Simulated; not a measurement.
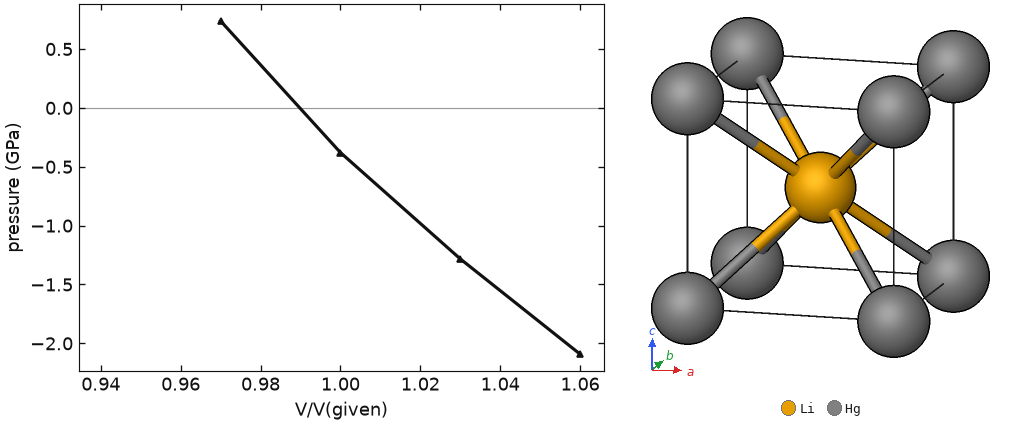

Plotted: pressure against V/V(given) for LiHg, space group Pm-3m (No. 221). The conventional cell is drawn beside the plot.

The given structure:
```cif
data_structure
_symmetry_space_group_name_H-M 'P 1'
_symmetry_Int_Tables_number 1
_cell_length_a 3.3013
_cell_length_b 3.3013
_cell_length_c 3.3013
_cell_angle_alpha 90.000
_cell_angle_beta 90.000
_cell_angle_gamma 90.000
_cell_volume 35.98
loop_
_atom_site_label
_atom_site_type_symbol
_atom_site_fract_x
_atom_site_fract_y
_atom_site_fract_z
_atom_site_occupancy
Li1 Li 0.50000 0.50000 0.50000 1
Hg1 Hg 0.00000 0.00000 0.00000 1
```

Method: periodic Kohn-Sham DFT of a crystal at fixed atoms, scaled to the stated factor times the given cell; pressure positive in compression. Level: r2SCAN, no spin-orbit coupling.

- method: all-electron LAPW
- relativity: scalar
- k mesh: 10×10×10
- occupations: Fermi–Dirac
- smearing width: 0.05 eV
- basis error target: 0.25 (meV/atom)
- nucleus: Gaussian

V(given) is 17.99 Å³/atom.

The point at V/V(given) 0.941 is left out of the plot. What does the calculation give there?

```json
{"V/V(given)": "0.941", "pressure (GPa)": "2.145"}
```

Note: no spin-orbit coupling on heavy atoms.

Timing: 5 timed runs behind this (inputs of 2 atoms) took 7.9 to 15 s of wall time each (median 8.2 s), on one thread of Intel Xeon 6975P-C (Granite Rapids). Launch command: `dft run input.yaml --threads 1 --pin off --max-ram 2048MiB --backend cpu --events-out ev --progress --plain --runs-dir out`. The hosts were shared, and the program was a development build.
